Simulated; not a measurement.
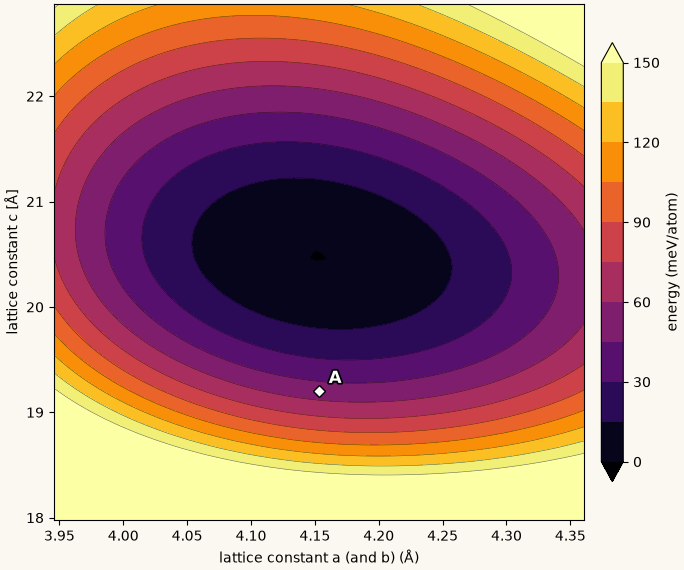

InGaAs2 (R3m, No. 160; 4 atoms in the cell). 
- The energy is mapped over the lattice constants a and c of the conventional cell.
- The first coordinate is: lattice constant a (and b); the second: lattice constant c.
- Nothing is relaxed (fractional coordinates fixed).
- The scan uses a 5 × 5 grid.
- Points are written as (first, second).
- All energies are given in meV/atom relative to the lowest grid point.
- The lowest point has no gap; 9 points of the grid have one on the k-mesh.
- Level of theory: DFT PBEsol, scalar-relativistic, plane waves, PAW. Settings: cutoff 420 eV, k-mesh 12×12×12, gaussian smearing 0.15 eV, no spin polarisation.

In the figure: filled contours, one colour for all values above the top of the scale, the point A. Between grid points the surface is interpolated.

> Is A at rest? If not, where is it pushed?

A, at (4.153 Å, 19.20 Å), is not a stationary point. The computed force is 95.2 meV/atom for each Å towards larger values of lattice constant a (and b) and 95 meV/atom for each Å towards larger values of lattice constant c.

PAW datasets: the set soft_1.

The run behind this (4 atoms in its input) took 29 min (wall time) on 2 threads of Arm Neoverse N1. Command: `dft run input.yaml --threads 2 --pin off --max-ram 4096MiB --backend cpu --events-out ev --progress --plain --runs-dir out`. The host was shared, so the time is rough. The program was a development build.
